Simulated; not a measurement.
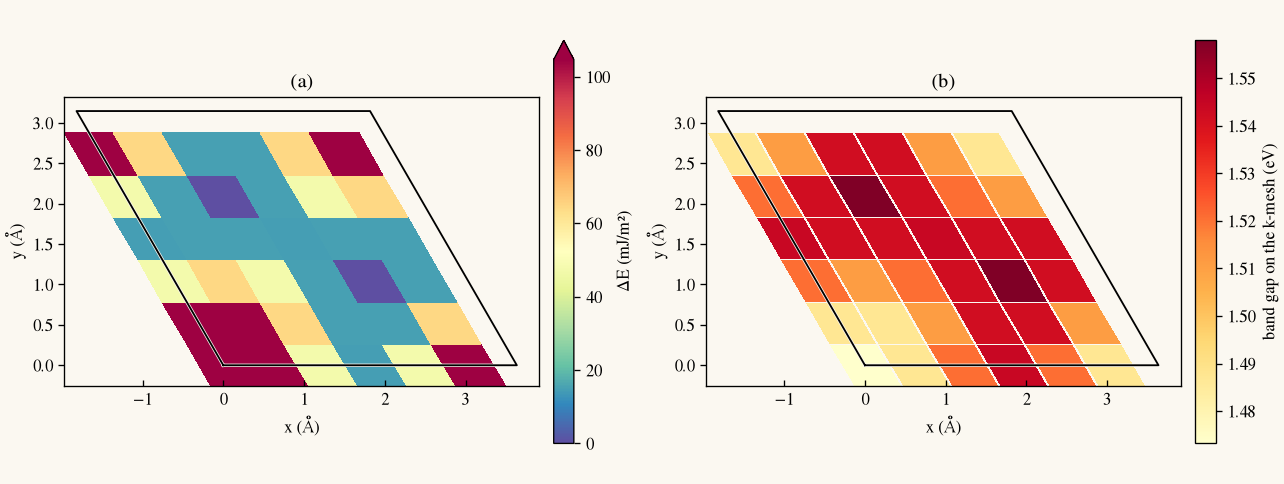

A bilayer of two ZrBrN sheets, the upper one turned by 180 degrees about the normal (12 atoms in the cell). The upper layer of a bilayer is slid over the lower one; relaxed at each slide: nothing; the origin of the map has Br7 above Br6; the distance between the facing planes is held at 3.23 Å. Places are given modulo a cell vector. The map is drawn in real space over the plane of the slide. The grid has 6 × 6 points; 7 points were computed and 29 follow by symmetry. All energies are given in mJ/m² relative to the lowest grid point. At a held distance the lowest stacking need not be the one that binds best once the distance relaxes. Method: DFT PBE+D3(BJ), scalar-relativistic, plane waves, PAW. Settings: cutoff 420 eV, k-mesh 9×9×1, gaussian smearing 0.05 eV, no spin polarisation.

Panel (a) is the energy and panel (b) the computed band gap on the k-mesh on the same grid.

Drawn: one coloured cell a grid point, the outline of one cell of the plane, one colour for all values above the top of the scale.

### How does the band gap on the k-mesh vary over the map, and what is it at the lowest grid point?

It runs from 1.47 eV at (0/6, 0/6) of the cell vectors to 1.56 eV at (2/6, 4/6) of the cell vectors. At the lowest grid point, (2/6, 4/6) of the cell vectors, it is 1.56 eV.

Run time: the run behind this (12 atoms in its input) took 6.5 min of wall time on one thread of Intel Xeon Platinum 8375C (Ice Lake). The command was `dft run input.yaml --threads 1 --pin off --max-ram 3072MiB --backend cpu --events-out ev --progress --plain --runs-dir out`. The host was shared, and the program was a development build.
